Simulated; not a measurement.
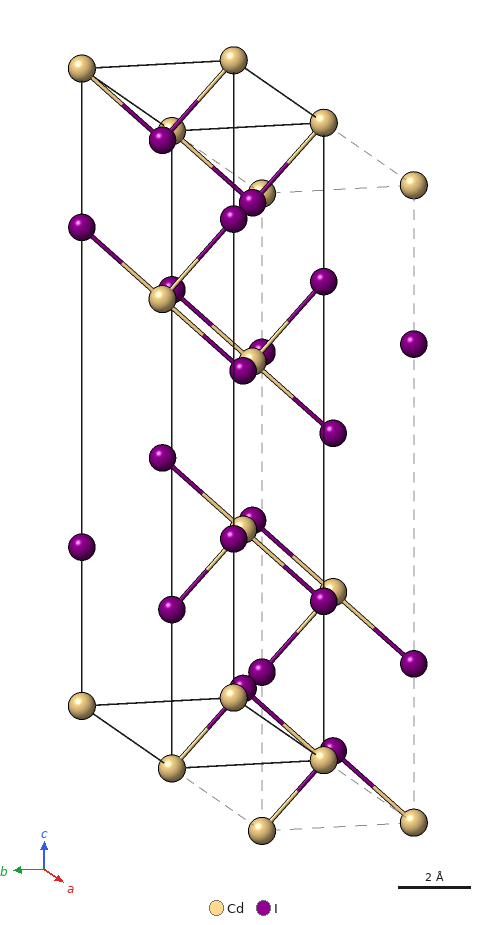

Shown here is a ball-and-stick view of the crystal, taken from a general direction. A block of 2×1×1 cells is shown, with one conventional unit cell in solid outline.

CdI₂, space group R-3m (No. 166), a = 4.24 Å, b = 4.24 Å, c = 20.55 Å, α = 90.00°, β = 90.00°, γ = 120.00°.

Run with DFT PBE+D3(BJ), scalar-relativistic, plane waves, PAW and these settings: a cutoff energy of 420 eV, k-points about 0.19 Å⁻¹ apart, Gaussian smearing of 0.02 eV, no spin polarisation.

> Predict the gap.

A semiconductor at this level, with a gap of 2.09 eV on the k-mesh (the true edges may lie between mesh points, so the gap can be somewhat smaller).

Provenance: a structure as deposited in the Crystallography Open Database, with elements exchanged, so it need not be a known form of the compound. It is drawn as it came out of a relaxation with the program, DFT PBE+D3(BJ), scalar-relativistic, plane waves, PAW.

The PBE+D3(BJ) cell relaxation behind this (3 atoms in its input) took 97 s on one thread (processor not recorded). The program was a development build.
